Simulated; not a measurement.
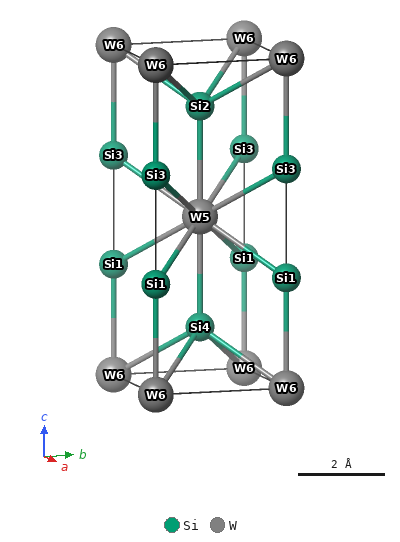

Fig. 1: The structure (ball-and-stick view of the cell of the calculation, set on other vectors, seen slightly off an axis; atoms are numbered from 1 in the order of the input). An atom can appear more than once, as a periodic image.

**WSi2: one change and its effect**

System: WSi2 (I4/mmm, 6 atoms in the cell).
Method of run A: DFT r2SCAN, scalar-relativistic, plane waves, PAW, no spin polarisation.

The structure derives from an entry of the Crystallography Open Database. Text and figures count atoms from 1; the logs count them from 0 in places.

## Input, run A
```yaml
crystal:
  lattice:
    - [0.0, -3.2112931011, 0.0]
    - [-3.2112931011, 0.0, 0.0]
    - [0.0, 0.0, -7.8046161976]
  atoms:
    - { symbol: Si, position: [0.0, 0.0, 0.6651751051] }
    - { symbol: Si, position: [0.5, 0.5, 0.1651751051] }
    - { symbol: Si, position: [0.0, 0.0, 0.3348248949] }
    - { symbol: Si, position: [0.5, 0.5, 0.8348248949] }
    - { symbol: W, position: [0.5, 0.5, 0.5] }
    - { symbol: W, position: [1.0, 1.0, 0.0] }
basis:
  ecutwfc: 500
kpoints:
  mp_grid: { grid: [10, 10, 6] }
hamiltonian:
  xc: r2scan
scf:
  occupations: { method: gaussian, width: 0.15 }
output:
  forces: true
  stress: true
  eigenvalues: true
```

Command:
```bash
dft run input.yaml --threads 2 --pin off --max-ram 5120MiB --backend cpu --events-out ev --progress --plain --runs-dir out
```

Hardware: 2 threads of Intel Xeon (Granite Rapids), 32 GiB of memory available, shared host.

## Output, shortened to warnings, some set-up lines, iterations and results (run A)
```
Basis set: ecut = 500 eV, 2049 PW (Γ), exchange–correlation on 96×96×240 points (64 copies of the dense FFT grid, shifted against one another)
Symmetry: 32 space group operations
k-points: 84 of 600
Initial density: superposition of atomic densities (neutral atoms: chi_scale 0, normalization atom), corrected by the library's trained network
[...]
SCF iter   1: F=—  HF=-23352.629422 eV  |F-HF|=—  |Δ(HF+E_count)|=         —  Δρ=9.74e-3  dr2=1.17e-1  dr2_τ=1.74e-1  ethr=1.77e-3  ⟨swp⟩=6.2  Hψ=11339  notcnv=0
SCF iter   2: F=—  HF=-23352.733706 eV  |F-HF|=—  |Δ(HF+E_count)|=   1.04e-1  Δρ=4.54e-3  dr2=1.38e-2  dr2_τ=1.91e-3  ethr=2.67e-4  ⟨swp⟩=2.0  Hψ=4398  notcnv=0  defer=51
SCF iter   3: F=—  HF=-23352.734963 eV  |F-HF|=—  |Δ(HF+E_count)|=   1.26e-3  Δρ=1.99e-3  dr2=2.49e-3  dr2_τ=1.24e-4  ethr=3.15e-5  ⟨swp⟩=2.6  Hψ=3365  notcnv=0  defer=51
SCF iter   4: F=—  HF=-23352.734825 eV  |F-HF|=—  |Δ(HF+E_count)|=   1.39e-4  Δρ=2.42e-4  dr2=5.72e-5  dr2_τ=2.58e-6  ethr=5.65e-6  ⟨swp⟩=2.0  Hψ=3231  notcnv=0  defer=51
SCF iter   5: F=—  HF=-23352.734827 eV  |F-HF|=—  |Δ(HF+E_count)|=   1.90e-6  Δρ=3.00e-5  dr2=4.01e-7  dr2_τ=1.62e-7  ethr=1.30e-7  ⟨swp⟩=2.0  Hψ=3416  notcnv=0  defer=52
SCF iter   6: F=-23352.734827 eV  HF=-23352.734827 eV  |F-HF|=1.95e-8  |Δ(HF+E_count)|=   3.55e-7  Δρ=7.44e-6  dr2=4.70e-8  dr2_τ=8.84e-10  ethr=2.27e-10  ⟨swp⟩=10.0  …
SCF 1 converged in 6 iterations: F = -23352.734827 eV  dr2 = 4.70e-8
SCF converged after 6 iterations
Free energy (F): -23352.734827 eV
Harris-Foulkes:  -23352.734827 eV  (|F-HF|=1.95e-8)
Internal energy: -23352.726682 eV  (E = F + TS)
E sigma→0 (E₀):  -23352.730754 eV
Entropy (-TS):   -0.008145 eV (-1.357 meV/atom)
Fermi energy:    16.790643 eV
--- Per-component energies (eV) ---
  E_band       = -189.136193
  E_kinetic    = 1085.530913
  E_local      = -1886.917209  (includes V_loc(G=0)·N_el)
  E_nonlocal   = 98.520216
  E_hartree    = 744.991405
  E_xc         = -713.592569
  E_vxc        = -734.296277  (∫ρ·V_xc dr)
  E_paw        = -19265.144487  (= ΣΔE_a)
  E_vpaw       = -278.049475  (= ΣTr[D̂ρ^β])
  E_aug_tail   = -0.000094  (compensation charges beyond the density's cutoff)
  E_vtau       = 36.086393  (kinetic-family band-sum trace: ∫τ·v_τ [+ j·A + Jᵃ·Aᵃ] dr)
  E_ewald      = -3414.633227
  E_core_change = -1.481630  (= ΣΔE_core)
  E_smearing   = -0.008145  (= −TS)
  E_closure    = -0.000000  (closes the sum)
  Σ components = -23352.734827   (vs F -23352.734827, Δ=0.00e0)
--- Forces (eV/Å), atoms counted from 1 ---
  atom   1  Si    -0.00000000    -0.00000000     0.02475915
  atom   2  Si    -0.00000000    -0.00000000     0.02475915
  atom   3  Si    -0.00000000     0.00000000    -0.02475915
  atom   4  Si    -0.00000000    -0.00000000    -0.02475915
  atom   5  W     -0.00000000     0.00000000     0.00000000
  atom   6  W     -0.00000000     0.00000000     0.00000000
  max |Σ_I F_I| component: 1.04e-17 eV/Å
--- Stress (GPa, compression-positive) ---
        0.107929       0.000000       0.000000
       -0.000000       0.107929       0.000000
        0.000000       0.000000      -0.128545
  P = ⅓ Tr σ = 0.0291 GPa (0.291 kbar)
```

Run B used a changed input.

## The two runs side by side

| quantity | run A | run B |
| --- | --- | --- |
| outcome | converged | converged |
| free energy per atom (eV) | −3892.1225 | −3892.1225 |
| energy per atom, smearing taken to zero (eV) | −3892.1218 | −3892.1218 |
| gap on the mesh (eV) | 0.00 | 0.00 |
| pressure (GPa) | 0.03 | 0.03 |
| largest force (eV/Å) | 0.025 | 0.025 |
| SCF iterations | 6 | 10 |
| irreducible k-points | 84 | 84 |
| plane waves at Γ | 2049 | 2049 |
| net moment of the cell (μB) | – | 0.00 |
| absolute moment of the cell (μB) | – | 0.00 |
| wall time (shared host) | 5.8 s | 11 s |

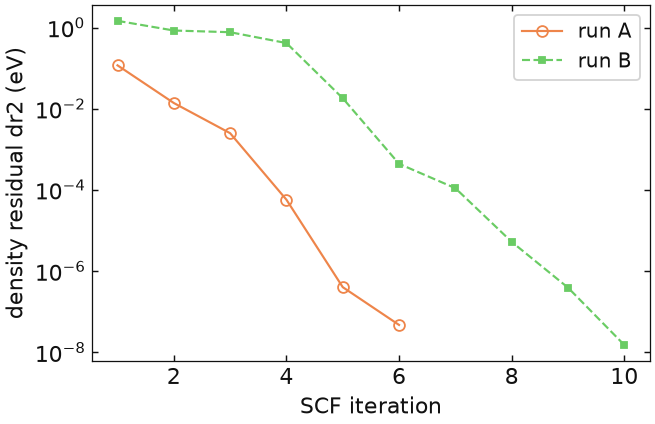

Fig. 2: Convergence of the two runs: density residual dr2 against the SCF iteration. Run A takes 6 iterations in all, and run B takes 10.

Which change of the input explains these differences?

The change (lines with − go, lines with + come):
```diff
+magnetization:
+  spin_polarized: true
```

The energy is the same within 0.01 meV per atom. With spin allowed, the absolute moment of the cell comes to 0.00 μB. No starting moments were typed, and not all magnetic orders were tried. The SCF takes 10 iterations against 6. On the same kind of shared host run B took about 1.8 times as long. The two runs start from different initial densities, which also moves the count.

## Output, shortened to warnings, some set-up lines, iterations and results (run B)
```
Basis set: ecut = 500 eV, 2049 PW (Γ), exchange–correlation on 96×96×240 points (64 copies of the dense FFT grid, shifted against one another)
Symmetry: 32 space group operations
k-points: 84 of 600
Initial density: superposition of atomic densities (chi_scale 0.1, normalization cell, long waves kept (reshape's long-wave potential 0.00 eV rms))
[...]
SCF iter   1: F=—  HF=-23352.491592 eV  |F-HF|=—  |Δ(HF+E_count)|=         —  Δρ=2.30e-2 (↑2.30e-2 ↓2.30e-2)  dr2=1.46e0  dr2_τ=2.03e-2  dr2_m=0.00e0  M=0.000 μB ∫|m|=0.000 …
SCF iter   2: F=—  HF=-23351.047284 eV  |F-HF|=—  |Δ(HF+E_count)|=    1.44e0  Δρ=2.69e-2 (↑1.81e-2 ↓2.69e-2)  dr2=8.43e-1  dr2_τ=2.67e-2  dr2_m=1.77e-1  M=1.887 μB ∫|m|=1.887 …
SCF iter   3: F=—  HF=-23352.522215 eV  |F-HF|=—  |Δ(HF+E_count)|=         —  Δρ=2.47e-2 (↑2.47e-2 ↓1.89e-2)  dr2=7.66e-1  dr2_τ=2.27e-2  dr2_m=1.32e-1  M=0.154 μB ∫|m|=0.294 …
SCF iter   4: F=—  HF=-23352.562008 eV  |F-HF|=—  |Δ(HF+E_count)|=   3.98e-2  Δρ=1.82e-2 (↑1.82e-2 ↓1.47e-2)  dr2=4.14e-1  dr2_τ=3.12e-3  dr2_m=7.10e-2  M=0.115 μB ∫|m|=0.228 …
SCF iter   5: F=—  HF=-23352.728534 eV  |F-HF|=—  |Δ(HF+E_count)|=   1.67e-1  Δρ=2.91e-3 (↑2.73e-3 ↓2.91e-3)  dr2=1.81e-2  dr2_τ=6.99e-4  dr2_m=6.45e-4  M=0.015 μB ∫|m|=0.076 …
SCF iter   6: F=—  HF=-23352.734257 eV  |F-HF|=—  |Δ(HF+E_count)|=         —  Δρ=4.37e-4 (↑4.37e-4 ↓4.37e-4)  dr2=4.38e-4  dr2_τ=3.34e-6  dr2_m=0.00e0  M=0.000 μB ∫|m|=0.000 …
SCF iter   7: F=—  HF=-23352.734627 eV  |F-HF|=—  |Δ(HF+E_count)|=   3.69e-4  Δρ=2.17e-4 (↑2.17e-4 ↓2.17e-4)  dr2=1.10e-4  dr2_τ=5.71e-7  dr2_m=0.00e0  M=0.000 μB ∫|m|=0.000 …
SCF iter   8: F=—  HF=-23352.734809 eV  |F-HF|=—  |Δ(HF+E_count)|=   1.83e-4  Δρ=4.18e-5 (↑4.18e-5 ↓4.18e-5)  dr2=5.24e-6  dr2_τ=3.78e-8  dr2_m=0.00e0  M=0.000 μB ∫|m|=0.000 …
SCF iter   9: F=—  HF=-23352.734826 eV  |F-HF|=—  |Δ(HF+E_count)|=   1.71e-5  Δρ=1.11e-5 (↑1.11e-5 ↓1.11e-5)  dr2=3.90e-7  dr2_τ=3.69e-9  dr2_m=0.00e0  M=0.000 μB ∫|m|=0.000 …
SCF iter  10: F=-23352.734827 eV  HF=-23352.734827 eV  |F-HF|=3.70e-9  |Δ(HF+E_count)|=   5.10e-7  Δρ=2.00e-6 (↑2.00e-6 ↓2.00e-6)  dr2=1.51e-8  dr2_τ=5.76e-10  dr2_m=0.00e0  …
SCF 1 converged in 10 iterations: F = -23352.734827 eV  dr2 = 1.51e-8
SCF converged after 10 iterations
Magnetization: 0.0000 μB (22.0000 up, 22.0000 down)
Absolute magnetization: 0.0000 μB (∫|ρ↑−ρ↓|)
Spin contamination: 0.0000 ħ² per cell (⟨S²⟩ above its minimum at these occupations)
Per-site moments (μB) at R_I (Å): [(0.0, 1.0635308480805876), (0.0, 1.0635308480805878), (0.0, 1.0635308480805876), (0.0, 1.0635308480805878), (0.0, 1.0770953579505236), (0.0, 1.0770953579505236)]
Free energy (F): -23352.734827 eV
Harris-Foulkes:  -23352.734827 eV  (|F-HF|=3.70e-9)
Internal energy: -23352.726683 eV  (E = F + TS)
E sigma→0 (E₀):  -23352.730755 eV
Entropy (-TS):   -0.008143 eV (-1.357 meV/atom)
Fermi energy:    16.790621 eV
--- Per-component energies (eV) ---
  E_band       = -189.137417
  E_kinetic    = 1085.531049
  E_local      = -1886.918800  (includes V_loc(G=0)·N_el)
  E_nonlocal   = 98.520252
  E_hartree    = 744.992883
  E_xc         = -713.592469
  E_vxc        = -734.296253  (∫ρ·V_xc dr)
  E_paw        = -19265.144648  (= ΣΔE_a)
  E_vpaw       = -278.049655  (= ΣTr[D̂ρ^β])
  E_aug_tail   = -0.000094  (compensation charges beyond the density's cutoff)
  E_vtau       = 36.086443  (kinetic-family band-sum trace: ∫τ·v_τ [+ j·A + Jᵃ·Aᵃ] dr)
  E_ewald      = -3414.633227
  E_core_change = -1.481630  (= ΣΔE_core)
  E_smearing   = -0.008143  (= −TS)
  E_closure    = 0.000000  (closes the sum)
  Σ components = -23352.734827   (vs F -23352.734827, Δ=0.00e0)
--- Forces (eV/Å), atoms counted from 1 ---
  atom   1  Si     0.00000000     0.00000000     0.02471837
  atom   2  Si     0.00000000     0.00000000     0.02471837
  atom   3  Si     0.00000000     0.00000000    -0.02471837
  atom   4  Si     0.00000000     0.00000000    -0.02471837
  atom   5  W     -0.00000000    -0.00000000    -0.00000000
  atom   6  W     -0.00000000    -0.00000000     0.00000000
  max |Σ_I F_I| component: 6.94e-18 eV/Å
--- Stress (GPa, compression-positive) ---
        0.107820      -0.000000       0.000000
        0.000000       0.107820       0.000000
        0.000000       0.000000      -0.128112
  P = ⅓ Tr σ = 0.0292 GPa (0.292 kbar)
```

For both runs: Spin–orbit coupling is left out, which matters for W. For run B: Warnings: spin is on but no starting moments are given; no lower state was ruled out.
